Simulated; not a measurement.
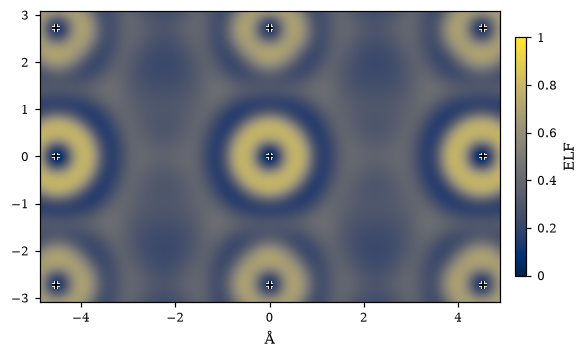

The electron localisation function on a plane through atoms (crosses mark nuclei in the plane).

Method: DFT, PBEsol, PAW with the program's default frozen-core files, scalar-relativistic.

Candidates:
A. Pd, a = 3.81 Å, b = 3.81 Å, c = 3.81 Å, α = 90.00°, β = 90.00°, γ = 90.00°. Space group Fm-3m; computed pressure about 12 GPa in this cell.
B. NbRu, a = 4.53 Å, b = 4.53 Å, c = 5.46 Å, α = 90.00°, β = 90.00°, γ = 120.00°. Space group R-3m; changed on purpose from its base cell (equal xy, yz and zx shear strains of -1 %, PAW files); computed pressure about −10 GPa in this cell; computed without spin polarisation.
C. Ta, a = 3.37 Å, b = 3.37 Å, c = 3.30 Å, α = 90.00°, β = 90.00°, γ = 90.00°. Space group I4/mmm; changed on purpose from its base cell (equal xx and yy strain of +2 %, PAW files); computed pressure about −11 GPa in this cell; computed without spin polarisation.

Q: Which system is this?

A: Candidate B: NbRu on the (100) plane of the conventional cell, which holds Nb and Ru. Nb–Ru (2.73 Å): the ELF is about 0.25 at the midpoint (no localised pair shows between them).

Run times: 3 timed runs behind this took 3.7 to 8 s of wall time each, on one thread of Arm Neoverse V1. Launch command: `dft run input.yaml --threads 1 --pin off --max-ram 3072MiB --backend cpu --events-out ev --progress --plain --runs-dir out`. The hosts were shared, so the times are rough. The program was a development build.
